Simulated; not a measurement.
# Energy of Mo along a strain of the cell

System: Mo (Cmmm, 1 atom in the cell).
Method: DFT PBEsol, scalar-relativistic, plane waves, PAW, no spin polarisation.

The 6 runs differ only in the geometry, by a strain of the cell at fixed fractional positions. Against run 4, the strain is εxx = η. The structure derives from a Materials Project entry.

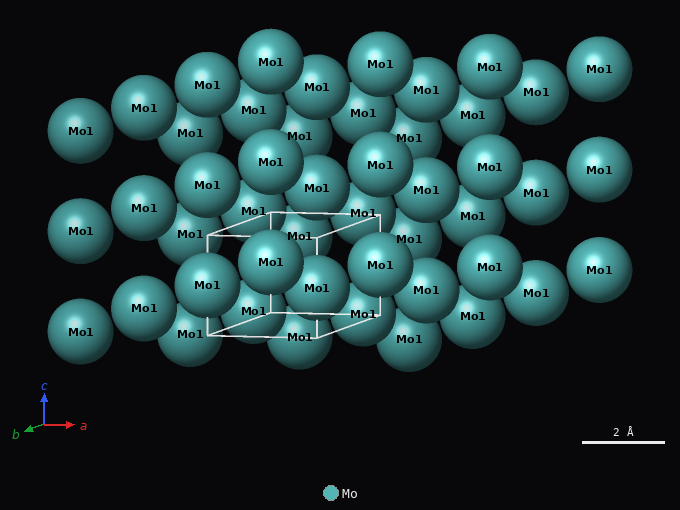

Figure 1. The structure of run 4 (spheres-only view of the cell of the calculation, repeated 3 × 3 × 3, seen at an oblique angle; atoms are numbered from 1 in the order of the input).

### Input of run 4
```yaml
crystal:
  lattice:
    - [2.7081552932, 0.0, 0.0]
    - [-1.3540776466, 2.3690214963, 0.0]
    - [0.0, 0.0, 2.5551807]
  atoms:
    - { symbol: Mo, position: [0.0, 0.0, 0.5] }
basis:
  ecutwfc: 420
kpoints:
  mp_grid: { grid: [18, 18, 18] }
hamiltonian:
  xc: pbesol
scf:
  occupations: { method: gaussian, width: 0.15 }
output:
  forces: true
  stress: true
  eigenvalues: true
```

Command:
```bash
dft run input.yaml --threads 1 --pin off --max-ram 2560MiB --backend cpu --events-out ev --progress --plain --runs-dir out
```

Run 5 differs from it as follows:
```diff
-    - [2.7081552932, 0.0, 0.0]
-    - [-1.3540776466, 2.3690214963, 0.0]
+    - [2.7628655012, 0.0, 0.0]
+    - [-1.3814327506, 2.3690214963, 0.0]
```

### Results, with one run withheld

```csv
run,strain parameter η (%),"free energy per atom, from the lowest run given (meV)",pressure (GPa)
1,−3.0303,17.82,6.12
2,−2.0202,8.31,3.41
3,−1.0101,2.54,0.87
4,0.0000,0.00,−1.51
5,2.0202,?,?
6,3.0303,7.00,−7.80
```

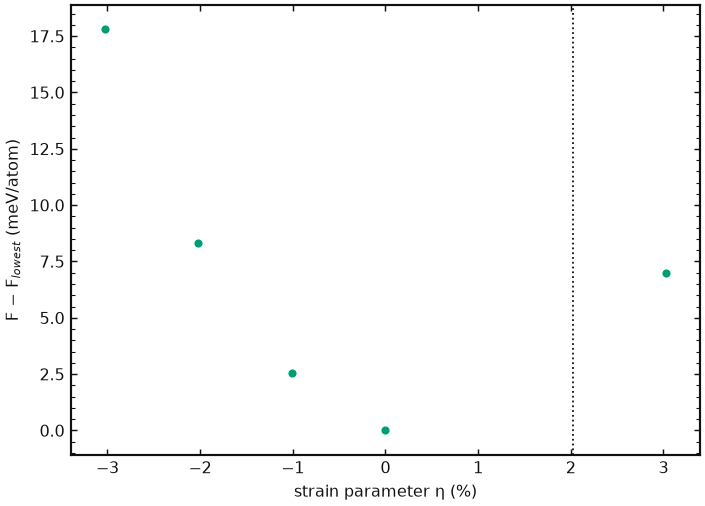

Figure 2. Free energy per atom of the runs given; the dotted line marks run 5.

What should run 5 give?

A cubic polynomial in the coordinate, fitted to the 5 runs given, misses them by under 0.01 meV per atom. With x = η + 0.6061, it reads F = 1.1605 − 2.7884 x + 1.494 x² − 0.078548 x³ (meV per atom). At run 5 it gives 2.72 meV per atom, and the run itself gives 2.64. The fit has its minimum at η = 0.4082 %.

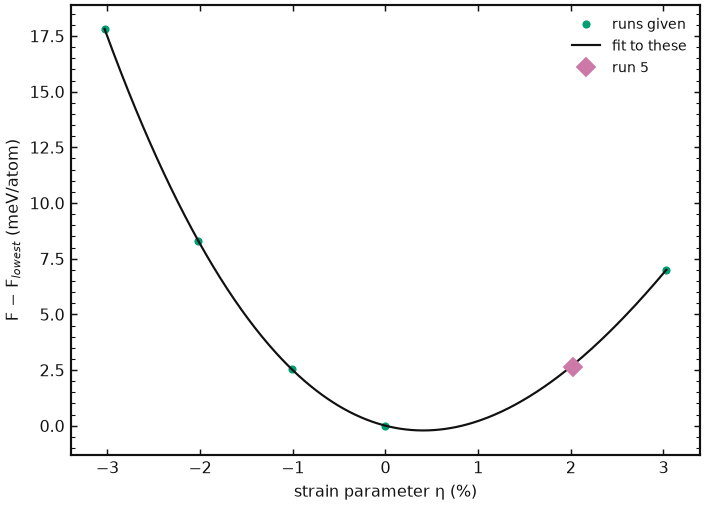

Figure 3. The fit and the withheld run.

### Output, shortened to warnings, some set-up lines, iterations and results (run 5)
```
Basis set: ecut = 420 eV, 327 PW (Γ), exchange–correlation on 40×40×36 points (8 copies of the dense FFT grid, shifted against one another)
Symmetry: 8 space group operations
k-points: 910 of 5832
Initial density: superposition of atomic densities (neutral atoms: chi_scale 0, normalization atom), corrected by the library's trained network
[...]
SCF iter   1: F=—  HF=-4896.560857 eV  |F-HF|=—  |Δ(HF+E_count)|=         —  Δρ=8.92e-3  dr2=1.01e-2  ethr=1.77e-3  ⟨swp⟩=5.0  Hψ=55567  notcnv=0
SCF iter   2: F=—  HF=-4896.557558 eV  |F-HF|=—  |Δ(HF+E_count)|=   3.30e-3  Δρ=4.35e-3  dr2=2.49e-3  ethr=7.24e-5  ⟨swp⟩=1.3  Hψ=18239  notcnv=0
SCF iter   3: F=—  HF=-4896.556635 eV  |F-HF|=—  |Δ(HF+E_count)|=   9.24e-4  Δρ=5.38e-4  dr2=3.11e-5  ethr=1.78e-5  ⟨swp⟩=2.9  Hψ=15834  notcnv=0
SCF iter   4: F=—  HF=-4896.556630 eV  |F-HF|=—  |Δ(HF+E_count)|=   4.47e-6  Δρ=1.43e-4  dr2=3.10e-6  ethr=2.22e-7  ⟨swp⟩=2.2  Hψ=15535  notcnv=0
SCF iter   5: F=—  HF=-4896.556630 eV  |F-HF|=—  |Δ(HF+E_count)|=   3.00e-7  Δρ=6.04e-5  dr2=4.77e-7  ethr=2.21e-8  ⟨swp⟩=2.1  Hψ=14431  notcnv=0
SCF iter   6: F=-4896.556630 eV  HF=-4896.556630 eV  |F-HF|=1.46e-8  |Δ(HF+E_count)|=   1.03e-7  Δρ=1.30e-5  dr2=2.17e-8  ethr=7.14e-10  ⟨swp⟩=5.0  Hψ=46473  notcnv=0
SCF 1 converged in 6 iterations: F = -4896.556630 eV  dr2 = 2.17e-8
SCF converged after 6 iterations
Free energy (F): -4896.556630 eV
Harris-Foulkes:  -4896.556630 eV  (|F-HF|=1.46e-8)
Internal energy: -4896.546634 eV  (E = F + TS)
E sigma→0 (E₀):  -4896.551632 eV
Entropy (-TS):   -0.009996 eV (-9.996 meV/atom)
Fermi energy:    19.211707 eV
--- Per-component energies (eV) ---
  E_band       = -76.492397
  E_kinetic    = 441.275955
  E_local      = -868.703252  (includes V_loc(G=0)·N_el)
  E_nonlocal   = 146.238973
  E_hartree    = 289.127017
  E_xc         = -181.790759
  E_vxc        = -227.676744  (∫ρ·V_xc dr)
  E_paw        = -3144.333658  (= ΣΔE_a)
  E_vpaw       = -145.877390  (= ΣTr[D̂ρ^β])
  E_aug_tail   = 0.000037  (compensation charges beyond the density's cutoff)
  E_ewald      = -1578.570246
  E_core_change = 0.209299  (= ΣΔE_core)
  E_smearing   = -0.009996  (= −TS)
  E_closure    = 0.000000  (closes the sum)
  Σ components = -4896.556630   (vs F -4896.556630, Δ=0.00e0)
--- Forces (eV/Å), atoms counted from 1 ---
  atom   1  Mo     0.00000000     0.00000000     0.00000000
  max |Σ_I F_I| component: 9.86e-32 eV/Å
--- Stress (GPa, compression-positive) ---
       -3.311336       0.000000       0.000000
        0.000000      -4.610118       0.000000
        0.000000       0.000000      -9.579285
  P = ⅓ Tr σ = -5.8336 GPa (-58.336 kbar)
```

Timing: 6 timed runs behind this (PBEsol single point) took 2.8 to 3.1 s of wall time each (median 2.9 s), on one thread of AMD EPYC 9R45 (Zen 5). The hosts were shared, and the program was a development build.
